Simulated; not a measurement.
```xyz
24
Lattice="3.9140 -0.0060 7.2347 3.9863 -0.0091 -7.2729 -0.0151 7.9022 0.0017" Properties=species:S:1:pos:R:3 pbc="T T T"
Cl    4.0198    7.8673   -4.6610
Cl    3.8370    7.8231    2.5578
Cl    4.0066    3.9538   -4.5994
Cl    3.8720    3.9895    2.5235
Cl    5.9869    5.9481   -2.5139
Cl    1.9612    5.9889   -2.6549
Cl    5.9908    1.9181   -2.6133
Cl    1.9608    1.8786   -2.6419
Gd    3.9635   -0.0035   -1.2228
Gd    3.8782   -0.0034    6.0593
La    3.9548    3.9339   -1.3668
Sc    3.8650    3.9588    6.4515
Sc    1.9911    5.9359    0.7442
La    5.8936    5.9298    1.3084
La    1.9838    1.9643    1.2815
La    5.9008    1.9525    1.3034
O     5.9177    7.8860   -0.0125
O     1.9383    7.8236   -0.0601
O     5.9918    3.9518    0.0046
O     1.8855    4.0254   -0.0581
O     0.0543    5.8861    0.0154
O     3.8626    5.9329   -0.0688
O     3.9315    1.9483   -0.0590
O     0.0044    2.0370   -0.0061
```

Spin-polarised.

All numbers below come from DFT PBE, scalar-relativistic, plane waves, PAW.

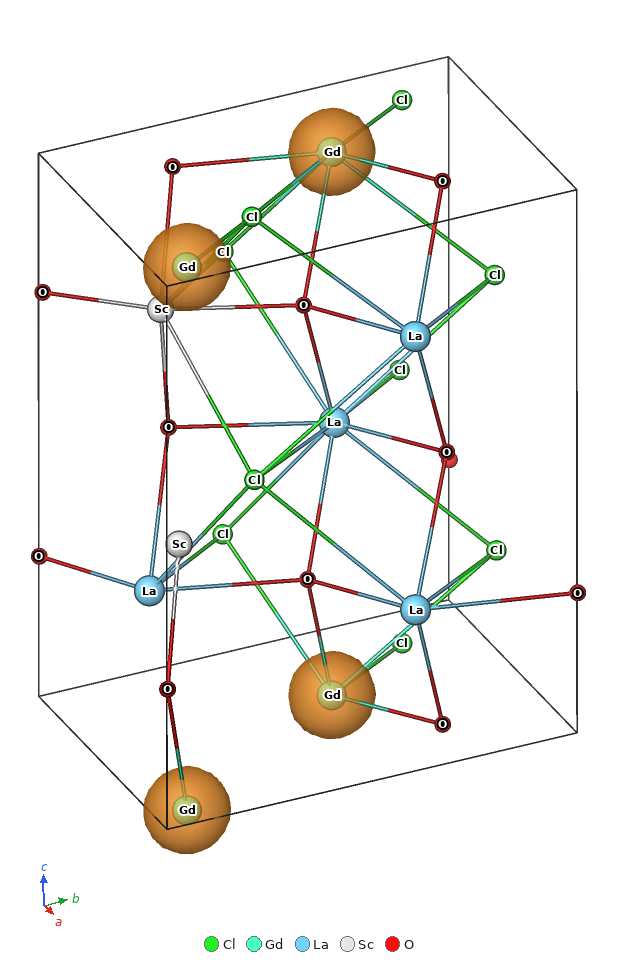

La$_{2}$GdScCl$_{4}$O$_{4}$. Isosurfaces of the magnetisation density (up minus down) at +2 (orange) and −2 e/Å³ (purple), seen slightly off an axis. Sticks mark near contacts.

Core electrons are frozen (PAW), and the valence fields are smoothed inside the atomic spheres.

### Describe the spin distribution.

The spin density sits on Gd: +6.8 μB (×2) in one cell of 24 atoms: parallel moments (a ferromagnetic arrangement) in this solution. The cell of the calculation (24 atoms) carries 14.0 μB of net spin moment. Only one sign reaches the isovalue.

The PBE cell relaxation behind this (24 atoms in its input) took 2.4 min of wall time on 8 threads of Arm Neoverse V2, with a peak memory of 2.9 GiB. Command: `dft run input.yaml --threads 8 --pin off --max-ram 14336MiB --backend cpu --events-out ev --progress --plain --runs-dir out`. The host was shared with other jobs. The program was a development build.
